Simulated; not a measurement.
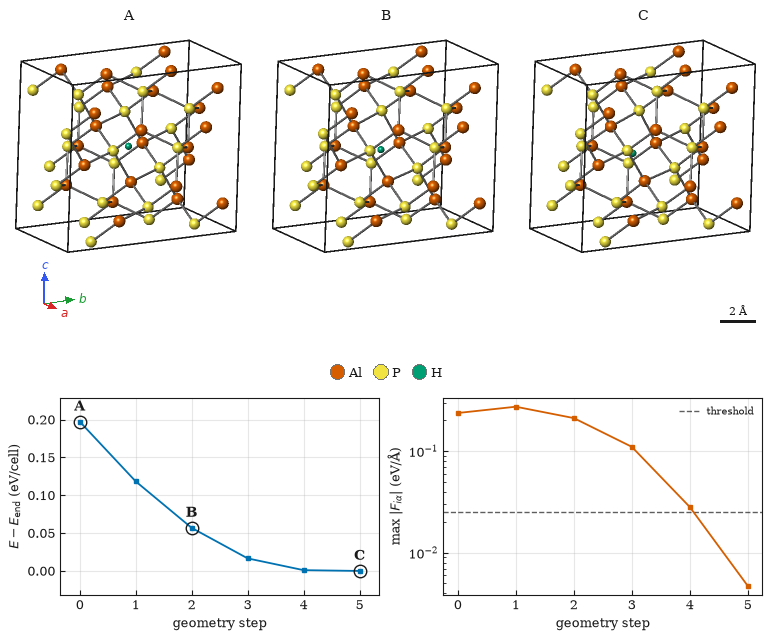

Frames of a relaxation of a defect cell of composition Al24P24H, marked on the history of the run. The picture is a ball-and-stick view of the cell of the calculation (origin shifted), seen slightly off an axis.

Case: H interstitial, charge +0, atoms relaxed at the host's cell.

Theory: DFT PBE, scalar-relativistic, plane waves, PAW. (plane-wave cutoff 420 eV; k-point mesh 2 × 2 × 2; occupations gaussian; smearing width 0.01 eV; mesh shifted by (0.5, 0.5, 0.5); collinear spin; atoms relaxed in a fixed cell; force threshold 0.025 eV/Å; at most 45 steps)

**What happens along the run?**

The largest move is that of the H atom, 0.81 Å along [−1 −1 −1]. By element the largest moves are H 0.81 Å, Al 0.07 Å, P 0.06 Å. The cell stays as it was. Some distances before and after: Al–P 2.382 → 2.412 Å. Among the angles between lasting bonds that change: Al–P–Al 109.4° → 104.6°, P–Al–P 109.4° → 112.0°, P–Al–P 109.4° → 107.0°. The energy falls by 0.197 eV per cell of the calculation in 5 geometry steps. The largest force component goes from 0.24 to 0.0047 eV/Å. From step 0 to 2: the H atom moves most (0.39 Å), energy −0.140 eV per cell of the calculation. From step 2 to 5: the H atom moves most (0.42 Å), energy −56.9 meV per cell of the calculation.

| step | E − E(0), meV/atom | largest force component, eV/Å |
| --- | --- | --- |
| 0 | 0.00 | 0.2368 |
| 1 | -1.61 | 0.2731 |
| 2 | -2.87 | 0.2112 |
| 3 | -3.69 | 0.1102 |
| 4 | -4.01 | 0.0282 |
| 5 | -4.03 | 0.0047 |

Time and hardware: a run of the PBE relaxation behind this (49 atoms in its input) took 4.3 min of wall time on 4 threads of Arm Neoverse V1, with a peak memory of 2.8 GiB. Launch command: `dft run input.yaml --threads 4 --pin off --max-ram 6144MiB --backend cpu --events-out ev --progress --plain --runs-dir out`. The machine was shared with other jobs. The program was a development build.
